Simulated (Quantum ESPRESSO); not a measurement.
# Band-structure run of AlIr (part 1 of 2)

System: AlIr (2 atoms in the cell).
Method: Kohn-Sham DFT of a periodic cell, PBEsol, PseudoDojo 0.4.1 SR PBE standard, no spin polarisation (Quantum ESPRESSO 7.5).

The structure derives from a Materials Project entry.

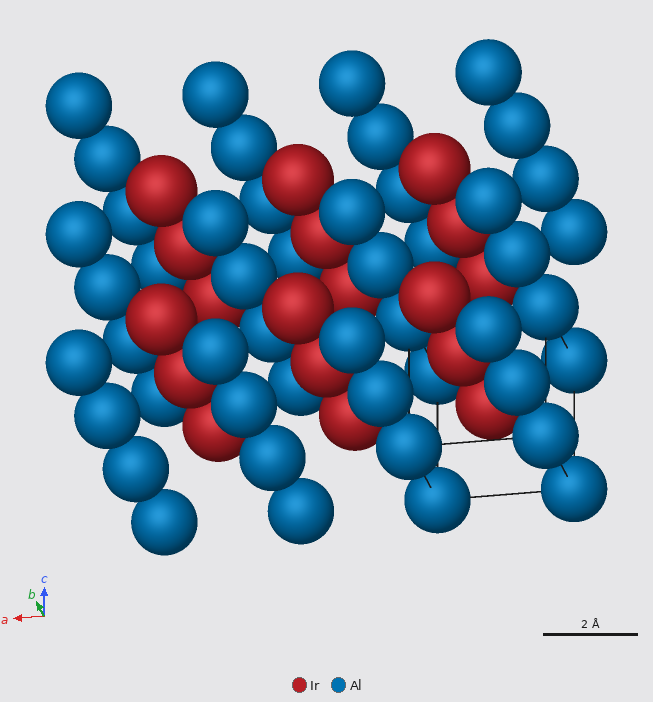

*The structure as given in the input (spheres-only view of the cell of the calculation, repeated 3 × 3 × 2, seen at an oblique angle).*

### Input file
```
&CONTROL
  calculation = 'scf'
  prefix = 'pwscf'
  outdir = './tmp'
  pseudo_dir = './pseudo'
  tprnfor = .true.
  tstress = .true.
  disk_io = 'low'
/
&SYSTEM
  ibrav = 0
  nat = 2
  ntyp = 2
  ecutwfc = 68
  nbnd = 16
  input_dft = 'pbesol'
  occupations = 'smearing'
  smearing = 'fd'
  degauss = 0.00367493
/
&ELECTRONS
  conv_thr = 4d-10
  electron_maxstep = 120
  mixing_beta = 0.5
/
ATOMIC_SPECIES
Ir   192.2170 Ir.upf
Al    26.9815 Al.upf
CELL_PARAMETERS angstrom
   2.9945548500    0.0000000000    0.0000000000
   0.0000000000    2.9945548500    0.0000000000
   0.0000000000    0.0000000000    2.9945548500
ATOMIC_POSITIONS angstrom
Ir     1.4972774250    1.4972774250    1.4972774250
Al     0.0000000000    0.0000000000    0.0000000000
K_POINTS automatic
9 9 9 0 0 0
```

### File bands.in
```
&CONTROL
  calculation = 'bands'
  prefix = 'pwscf'
  outdir = './tmp'
  pseudo_dir = './pseudo'
  disk_io = 'low'
  verbosity = 'high'
/
&SYSTEM
  ibrav = 0
  nat = 2
  ntyp = 2
  ecutwfc = 68
  nbnd = 16
  input_dft = 'pbesol'
  occupations = 'smearing'
  smearing = 'fd'
  degauss = 0.00367493
/
&ELECTRONS
  conv_thr = 1d-08
  electron_maxstep = 120
  mixing_beta = 0.5
  diago_full_acc = .true.
  startingwfc = 'random'
/
ATOMIC_SPECIES
Ir   192.2170 Ir.upf
Al    26.9815 Al.upf
CELL_PARAMETERS angstrom
   2.9945548500    0.0000000000    0.0000000000
   0.0000000000    2.9945548500    0.0000000000
   0.0000000000    0.0000000000    2.9945548500
ATOMIC_POSITIONS angstrom
Ir     1.4972774250    1.4972774250    1.4972774250
Al     0.0000000000    0.0000000000    0.0000000000
K_POINTS crystal
60
 0.0000000000  0.0000000000  0.0000000000 1
 0.0000000000  0.0714285714  0.0000000000 1
 0.0000000000  0.1428571429  0.0000000000 1
 0.0000000000  0.2142857143  0.0000000000 1
 0.0000000000  0.2857142857  0.0000000000 1
 0.0000000000  0.3571428571  0.0000000000 1
 0.0000000000  0.4285714286  0.0000000000 1
 0.0000000000  0.5000000000  0.0000000000 1
 0.0714285714  0.5000000000  0.0000000000 1
 0.1428571429  0.5000000000  0.0000000000 1
 0.2142857143  0.5000000000  0.0000000000 1
 0.2857142857  0.5000000000  0.0000000000 1
 0.3571428571  0.5000000000  0.0000000000 1
 0.4285714286  0.5000000000  0.0000000000 1
 0.5000000000  0.5000000000  0.0000000000 1
 0.4545454545  0.4545454545  0.0000000000 1
 0.4090909091  0.4090909091  0.0000000000 1
 0.3636363636  0.3636363636  0.0000000000 1
 0.3181818182  0.3181818182  0.0000000000 1
 0.2727272727  0.2727272727  0.0000000000 1
 0.2272727273  0.2272727273  0.0000000000 1
 0.1818181818  0.1818181818  0.0000000000 1
 0.1363636364  0.1363636364  0.0000000000 1
 0.0909090909  0.0909090909  0.0000000000 1
 0.0454545455  0.0454545455  0.0000000000 1
 0.0000000000  0.0000000000  0.0000000000 1
 0.0357142857  0.0357142857  0.0357142857 1
 0.0714285714  0.0714285714  0.0714285714 1
 0.1071428571  0.1071428571  0.1071428571 1
 0.1428571429  0.1428571429  0.1428571429 1
 0.1785714286  0.1785714286  0.1785714286 1
 0.2142857143  0.2142857143  0.2142857143 1
 0.2500000000  0.2500000000  0.2500000000 1
 0.2857142857  0.2857142857  0.2857142857 1
 0.3214285714  0.3214285714  0.3214285714 1
 0.3571428571  0.3571428571  0.3571428571 1
 0.3928571429  0.3928571429  0.3928571429 1
 0.4285714286  0.4285714286  0.4285714286 1
 0.4642857143  0.4642857143  0.4642857143 1
 0.5000000000  0.5000000000  0.5000000000 1
 0.4545454545  0.5000000000  0.4545454545 1
 0.4090909091  0.5000000000  0.4090909091 1
 0.3636363636  0.5000000000  0.3636363636 1
 0.3181818182  0.5000000000  0.3181818182 1
 0.2727272727  0.5000000000  0.2727272727 1
 0.2272727273  0.5000000000  0.2272727273 1
 0.1818181818  0.5000000000  0.1818181818 1
 0.1363636364  0.5000000000  0.1363636364 1
 0.0909090909  0.5000000000  0.0909090909 1
 0.0454545455  0.5000000000  0.0454545455 1
 0.0000000000  0.5000000000  0.0000000000 1
 0.5000000000  0.5000000000  0.0000000000 1
 0.5000000000  0.5000000000  0.0625000000 1
 0.5000000000  0.5000000000  0.1250000000 1
 0.5000000000  0.5000000000  0.1875000000 1
 0.5000000000  0.5000000000  0.2500000000 1
 0.5000000000  0.5000000000  0.3125000000 1
 0.5000000000  0.5000000000  0.3750000000 1
 0.5000000000  0.5000000000  0.4375000000 1
 0.5000000000  0.5000000000  0.5000000000 1
```

Command:
```bash
OMP_NUM_THREADS=1 pw.x -in pw.in > pw.out
OMP_NUM_THREADS=1 pw.x -in bands.in > bands.out
```

### The program's output
```
This program is part of the open-source Quantum ESPRESSO suite
     for quantum simulation of materials; please cite
         "P. Giannozzi et al., J. Phys.:Condens. Matter 21 395502 (2009);
         "P. Giannozzi et al., J. Phys.:Condens. Matter 29 465901 (2017);
         "P. Giannozzi et al., J. Chem. Phys. 152 154105 (2020);
          URL
     in publications or presentations arising from this work. More details at

     IMPORTANT: XC functional enforced from input :
     Exchange-correlation= PBESOL
                           (   1   4  10   8   0   0   0)
     Any further DFT definition will be discarded
     Please, verify this is what you really want

     Message from routine setup:
     using ibrav=0 with symmetry is DISCOURAGED, use correct ibrav instead

     G-vector sticks info
     --------------------
     sticks:   dense  smooth     PW     G-vecs:    dense   smooth      PW
     Sum         681     681    213                13613    13613    2325

     Using Slab Decomposition

     bravais-lattice index     =            0
     lattice parameter (alat)  =       5.6589  a.u.
     unit-cell volume          =     181.2147 (a.u.)^3
     number of atoms/cell      =            2
     number of atomic types    =            2
     number of electrons       =        20.00
     number of Kohn-Sham states=           16
     kinetic-energy cutoff     =      68.0000  Ry
     charge density cutoff     =     272.0000  Ry
     scf convergence threshold =      4.0E-10
     mixing beta               =       0.5000
     number of iterations used =            8  plain     mixing
     Exchange-correlation= PBESOL
                           (   1   4  10   8   0   0   0)

     celldm(1)=   5.658889  celldm(2)=   0.000000  celldm(3)=   0.000000
     celldm(4)=   0.000000  celldm(5)=   0.000000  celldm(6)=   0.000000

     crystal axes: (cart. coord. in units of alat)
               a(1) = (   1.000000   0.000000   0.000000 )
               a(2) = (   0.000000   1.000000   0.000000 )
               a(3) = (   0.000000   0.000000   1.000000 )

     reciprocal axes: (cart. coord. in units 2 pi/alat)
               b(1) = (  1.000000  0.000000  0.000000 )
               b(2) = (  0.000000  1.000000  0.000000 )
               b(3) = (  0.000000  0.000000  1.000000 )

     PseudoPot. # 1 for Ir read from file:
     Ir.upf
     Pseudo is Norm-conserving + core correction, Zval = 17.0
     Generated using ONCVPSP code by D. R. Hamann
     Using radial grid of 1310 points,  8 beta functions with:
                l(1) =   0
                l(2) =   0
                l(3) =   1
                l(4) =   1
                l(5) =   2
                l(6) =   2
                l(7) =   3
                l(8) =   3

     PseudoPot. # 2 for Al read from file:
     Al.upf
     Pseudo is Norm-conserving + core correction, Zval =  3.0
     Generated using ONCVPSP code by D. R. Hamann
     Using radial grid of 1876 points,  6 beta functions with:
                l(1) =   0
                l(2) =   0
                l(3) =   1
                l(4) =   1
                l(5) =   2
                l(6) =   2

     atomic species   valence    mass     pseudopotential
     Ir               17.00   192.21700     Ir( 1.00)
     Al                3.00    26.98150     Al( 1.00)

     48 Sym. Ops., with inversion, found

   Cartesian axes

     site n.     atom                  positions (alat units)
         1        Ir     tau(   1) = (   0.5000000   0.5000000   0.5000000  )
         2        Al     tau(   2) = (   0.0000000   0.0000000   0.0000000  )

     number of k points=    35  Fermi-Dirac smearing, width (Ry)=  0.0037
                       cart. coord. in units 2pi/alat
        k(    1) = (   0.0000000   0.0000000   0.0000000), wk =   0.0027435
        k(    2) = (   0.0000000   0.0000000   0.1111111), wk =   0.0164609
        k(    3) = (   0.0000000   0.0000000   0.2222222), wk =   0.0164609
        k(    4) = (   0.0000000   0.0000000   0.3333333), wk =   0.0164609
        k(    5) = (   0.0000000   0.0000000   0.4444444), wk =   0.0164609
        k(    6) = (   0.0000000   0.1111111   0.1111111), wk =   0.0329218
        k(    7) = (   0.0000000   0.1111111   0.2222222), wk =   0.0658436
        k(    8) = (   0.0000000   0.1111111   0.3333333), wk =   0.0658436
        k(    9) = (   0.0000000   0.1111111   0.4444444), wk =   0.0658436
        k(   10) = (   0.0000000   0.2222222   0.2222222), wk =   0.0329218
        k(   11) = (   0.0000000   0.2222222   0.3333333), wk =   0.0658436
        k(   12) = (   0.0000000   0.2222222   0.4444444), wk =   0.0658436
        k(   13) = (   0.0000000   0.3333333   0.3333333), wk =   0.0329218
        k(   14) = (   0.0000000   0.3333333   0.4444444), wk =   0.0658436
        k(   15) = (   0.0000000   0.4444444   0.4444444), wk =   0.0329218
        k(   16) = (   0.1111111   0.1111111   0.1111111), wk =   0.0219479
        k(   17) = (   0.1111111   0.1111111   0.2222222), wk =   0.0658436
        k(   18) = (   0.1111111   0.1111111   0.3333333), wk =   0.0658436
        k(   19) = (   0.1111111   0.1111111   0.4444444), wk =   0.0658436
        k(   20) = (   0.1111111   0.2222222   0.2222222), wk =   0.0658436
        k(   21) = (   0.1111111   0.2222222   0.3333333), wk =   0.1316872
        k(   22) = (   0.1111111   0.2222222   0.4444444), wk =   0.1316872
        k(   23) = (   0.1111111   0.3333333   0.3333333), wk =   0.0658436
        k(   24) = (   0.1111111   0.3333333   0.4444444), wk =   0.1316872
        k(   25) = (   0.1111111   0.4444444   0.4444444), wk =   0.0658436
        k(   26) = (   0.2222222   0.2222222   0.2222222), wk =   0.0219479
        k(   27) = (   0.2222222   0.2222222   0.3333333), wk =   0.0658436
        k(   28) = (   0.2222222   0.2222222   0.4444444), wk =   0.0658436
        k(   29) = (   0.2222222   0.3333333   0.3333333), wk =   0.0658436
        k(   30) = (   0.2222222   0.3333333   0.4444444), wk =   0.1316872
        k(   31) = (   0.2222222   0.4444444   0.4444444), wk =   0.0658436
        k(   32) = (   0.3333333   0.3333333   0.3333333), wk =   0.0219479
        k(   33) = (   0.3333333   0.3333333   0.4444444), wk =   0.0658436
        k(   34) = (   0.3333333   0.4444444   0.4444444), wk =   0.0658436
        k(   35) = (   0.4444444   0.4444444   0.4444444), wk =   0.0219479

     Dense  grid:    13613 G-vectors     FFT dimensions: (  30,  30,  30)

     Initial potential from superposition of free atoms

     starting charge      19.9974, renormalised to      20.0000
     Starting wfcs are   14 randomized atomic wfcs +    2 random wfcs

     Self-consistent Calculation

     iteration #  1     ecut=    68.00 Ry     beta= 0.50
     Davidson diagonalization with overlap
     ethr =  1.00E-02,  avg # of iterations =  4.4

     Threshold (ethr) on eigenvalues was too large:
     Diagonalizing with lowered threshold

     Davidson diagonalization with overlap
     ethr =  1.29E-04,  avg # of iterations =  3.8

     total energy              =    -234.78569754 Ry
     estimated scf accuracy    <       0.02614009 Ry

     iteration #  2     ecut=    68.00 Ry     beta= 0.50
     Davidson diagonalization with overlap
     ethr =  1.31E-04,  avg # of iterations =  1.1

     total energy              =    -234.78489340 Ry
     estimated scf accuracy    <       0.00426561 Ry

     iteration #  3     ecut=    68.00 Ry     beta= 0.50
     Davidson diagonalization with overlap
     ethr =  2.13E-05,  avg # of iterations =  2.7

     total energy              =    -234.78520345 Ry
     estimated scf accuracy    <       0.00074928 Ry

     iteration #  4     ecut=    68.00 Ry     beta= 0.50
     Davidson diagonalization with overlap
     ethr =  3.75E-06,  avg # of iterations =  2.8

     total energy              =    -234.78533031 Ry
     estimated scf accuracy    <       0.00003113 Ry

     iteration #  5     ecut=    68.00 Ry     beta= 0.50
     Davidson diagonalization with overlap
     ethr =  1.56E-07,  avg # of iterations =  2.4

     total energy              =    -234.78533525 Ry
     estimated scf accuracy    <       0.00000051 Ry

     iteration #  6     ecut=    68.00 Ry     beta= 0.50
     Davidson diagonalization with overlap
     ethr =  2.53E-09,  avg # of iterations =  3.5

     total energy              =    -234.78533556 Ry
     estimated scf accuracy    <       0.00000002 Ry
```

The PBEsol band structure behind this (2 atoms in its input) took 42 s (wall time) on one thread of Arm Neoverse V1. The host was shared with other jobs, which can slow a run.
